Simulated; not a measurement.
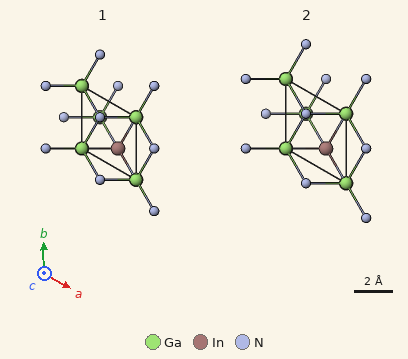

Two geometries of solid InGaN₂ (a generated structure, set up in R3m) (coarse preliminary run), drawn at one scale. One is the start of a relaxation, the other its converged end. The picture is a ball-and-stick view of the conventional cell (3 times the calculation's cell), seen along the c axis. Lengths and directions refer to the drawn axes.

The calculation used DFT r2SCAN, scalar-relativistic, plane waves, PAW. Set-up: plane-wave cutoff 500 eV; k-point mesh 6 × 6 × 6; occupations gaussian; smearing width 0.1 eV; no spin polarisation; cell and atoms relaxed; force threshold 0.05 eV/Å; at most 60 steps.

Q: Which of the two is the end point?

A: Structure 1 is the relaxed one. Case: Al → Ga, Sb → N on all its sites, cell and atoms relaxed. Over 5 accepted moves (6 points after the start) the energy falls by 498 meV per atom. Largest force component: 0.71 eV/Å at the start, 0.014 eV/Å at the end. The pressure goes from −24.38 to −0.03 GPa. The SCF was repeated once at an unchanged geometry on a basis and grid sized afresh for the cell, which shifted the energy by 1.2 meV per atom at most. The largest move relative to the cell is that of an N atom, 0.061 Å along +c. Largest moves by element: N 0.061 Å, Ga 0.022 Å, In 0.001 Å. The volume changes by −26.3 %, with a = b 3.724 → 3.355 Å (−9.9 %), c 18.244 → 16.565 Å (−9.2 %). Some distances before and after: Ga–N 2.207 → 1.920 Å, Ga–N 2.254 → 2.027 Å, In–N 2.313 → 2.109 Å, In–N 2.346 → 2.172 Å. The space group stays R3m (No. 160). The run took 100 s on 1 thread of Arm Neoverse V1, on a shared host, peak memory 0.58 GiB.
